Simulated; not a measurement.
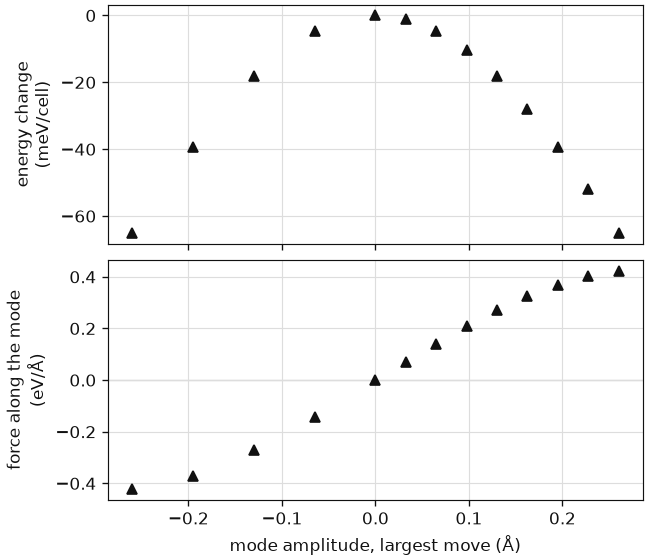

The picture above shows the energy change and force along the mode against mode amplitude for Si, space group P6_3/mmc (No. 194).

Starting cell:
```xyz
2
Lattice="2.6392 0.0000 0.0000 -1.3196 2.2856 0.0000 0.0000 0.0000 4.5532" Properties=species:S:1:pos:R:3 pbc="T T T"
Si    0.0000    1.5237    1.1383
Si    1.3196    0.7619    3.4149
```

Displacement pattern for amplitude 1 (x, y, z for each atom, in the order of the cell):
```
atom      x     y     z
 Si1  -1.00  0.00  0.00
 Si2   1.00  0.00  0.00
```

Computed with an electronic-structure code: a normal mode of the cell frozen into a crystal at growing amplitude, by plane-wave density functional theory with PAW datasets, free energies less that of the undisturbed cell; scalar-relativistic. Level: r2SCAN, no spin polarisation.

- wave cutoff: 500 eV
- k mesh: 24×24×14
- occupations: Gaussian
- smearing width: 0.15 eV
- k shift: (0, 0, 0) (mesh steps)
- start: relaxed

The points at mode amplitude −0.195, −0.065, 0.13 and 0.26 follow from computed ones by symmetry.

### Is the given structure stable along this path?

No: the energy falls on both sides, so the starting structure is a maximum along this path and is unstable to this distortion.

### Where does the curve of the energy change have its lowest point?

The lowest computed point is at mode amplitude −0.2600 Å (−65.2 meV/cell), at the edge of the range, so the minimum may lie beyond it; the curve passes over a maximum at 0.0000 Å (0.0 meV/cell).

The computed values:

| mode amplitude, largest move (Å) | energy change (meV/cell) | force along the mode (eV/Å) |
| --- | --- | --- |
| −0.2600 | −65.2 | −0.4222 |
| −0.1950 | −39.2 | −0.3702 |
| −0.1300 | −18.2 | −0.2712 |
| −0.0650 | −4.6 | −0.1414 |
| 0.0000 | 0.0 | 0.0000 |
| 0.0325 | −1.2 | 0.0716 |
| 0.0650 | −4.6 | 0.1414 |
| 0.0975 | −10.3 | 0.2088 |
| 0.1300 | −18.2 | 0.2712 |
| 0.1625 | −27.9 | 0.3262 |
| 0.1950 | −39.2 | 0.3702 |
| 0.2275 | −51.8 | 0.4016 |
| 0.2600 | −65.2 | 0.4222 |

Run times: 9 of the runs behind this (r2SCAN single point; inputs of 2 atoms) needed 2.7 to 13 s of wall time each (median 9.5 s), on 2 threads of AMD EPYC 9R45 (Zen 5). Launch command: `dft run input.yaml --threads 2 --pin off --max-ram 5120MiB --backend cpu --events-out ev --progress --plain --runs-dir out`. The hosts were shared with other jobs. The program was a development build.
